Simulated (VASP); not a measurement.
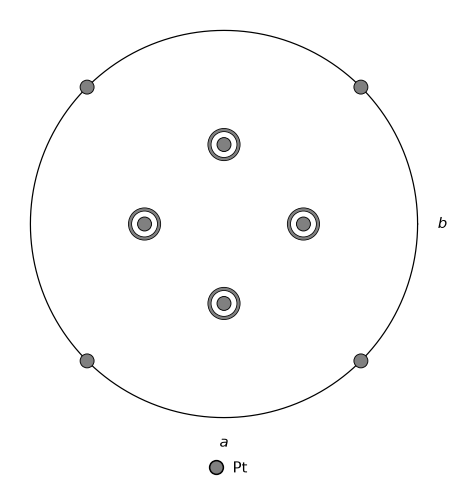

Directions from one vanadium atom at (0, 0, 0) to its bonded neighbours, in stereographic projection down c (filled: above the plane of the page or in it, open: below). Crystal: VPt3, an entry of the Crystallography Open Database, as set up for an electronic-structure calculation. Geometry calculated from the standardised cell; symmetry tolerance 0.002 Å.

Neighbours are counted up to 3.08 Å for Pt.

```yaml
crystal:
  lattice:
    - [3.86100, 0.00000, 0.00000]
    - [0.00000, 3.86100, 0.00000]
    - [0.00000, 0.00000, 7.82400]
  atoms:
    - { symbol: Pt, position: [0.50000, 0.00000, 0.25000] }
    - { symbol: Pt, position: [0.00000, 0.50000, 0.25000] }
    - { symbol: Pt, position: [0.50000, 0.50000, 0.00000] }
    - { symbol: V, position: [0.00000, 0.00000, 0.00000] }
    - { symbol: Pt, position: [0.00000, 0.50000, 0.75000] }
    - { symbol: Pt, position: [0.50000, 0.00000, 0.75000] }
    - { symbol: Pt, position: [0.00000, 0.00000, 0.50000] }
    - { symbol: V, position: [0.50000, 0.50000, 0.50000] }
```

Question: How many neighbours are there, and at what angles?

Answer: 12: 4 Pt at 2.73 Å, 8 Pt at 2.75 Å. Angles between bonds: 60° (24×), 89° (4×), 90° (4×), 91° (4×), 120° (24×), 180° (6×).

Question: What is the site's symmetry in the crystal?

Answer: Point group 4/mmm (D4h), order 16: one fourfold axis, four twofold axes, five mirror planes, an inversion centre. In I4/mmm (No. 139) this is Wyckoff position 2a.

Timing: the PBE single point behind this (4 atoms in its input) took 5.4 min on one MPI rank of Intel Xeon Platinum 8559C (Emerald Rapids). Launch command: `mpirun -np 1 vasp_std > vasp.out`. The host was shared, so the time is rough.
